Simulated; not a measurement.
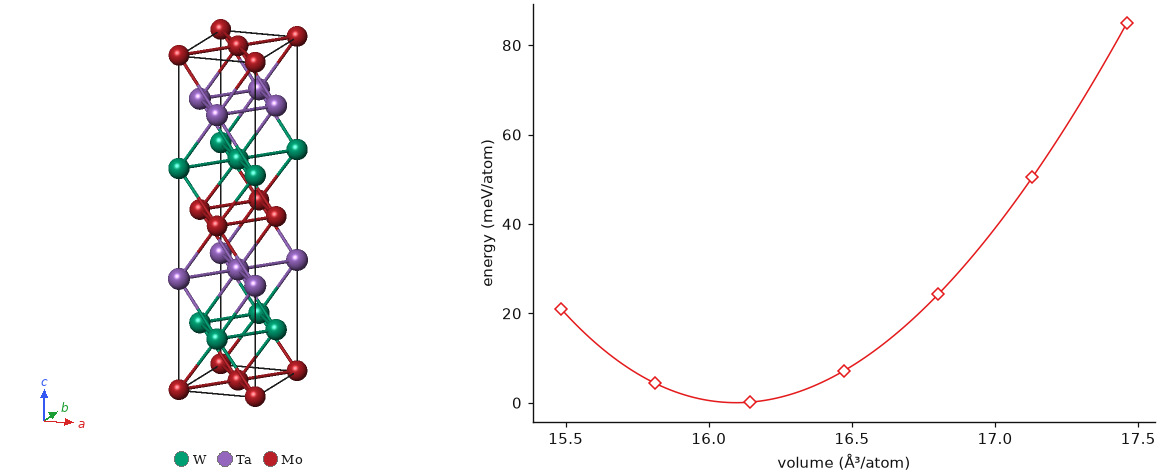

Caption: Energy against volume for TaMoW, space group Fmm2 (No. 42). The conventional cell is drawn beside the plot.

A third-order Birch–Murnaghan fit gives V0 = 16.10 Å³/atom, B0 = 270 GPa and B′ = 4.1. The energy is 20.99 meV/atom at volume 15.48 Å³/atom and 84.94 meV/atom at 17.46 Å³/atom; the lowest computed point is at volume 16.14 Å³/atom (0.11 meV/atom), and no other minimum shows.

Calculation: all-electron LAPW DFT, no spin polarisation; energies at scaled volumes of the given cell, shape and fractions fixed, counted from the fit's minimum, third-order Birch-Murnaghan fit. Level: PBEsol.

k mesh 10×10×10; occupations Fermi–Dirac; smearing width 0.05 eV; potentials all electron LAPW, scalar relativistic; program settings basis error eV/atom 0.001.

Structure:
```
CELL_PARAMETERS angstrom
0.00000 2.28605 6.74685
1.60195 0.00000 6.74685
1.60195 2.28605 0.00000
ATOMIC_POSITIONS crystal
W 0.33609 0.33609 0.66391
Ta 0.66631 0.66631 0.33369
Mo 0.99760 0.99760 0.00240
```

Limits of the calculation: the atomic fractions, and in a volume scan the shape, are frozen while scaling, which makes layered, chain and framework solids too stiff.

Timing: the PBEsol equation of state behind this (3 atoms in its input) took 22 min of wall time on 2 threads of Arm Neoverse V2. The host was shared, and the program was a development build.
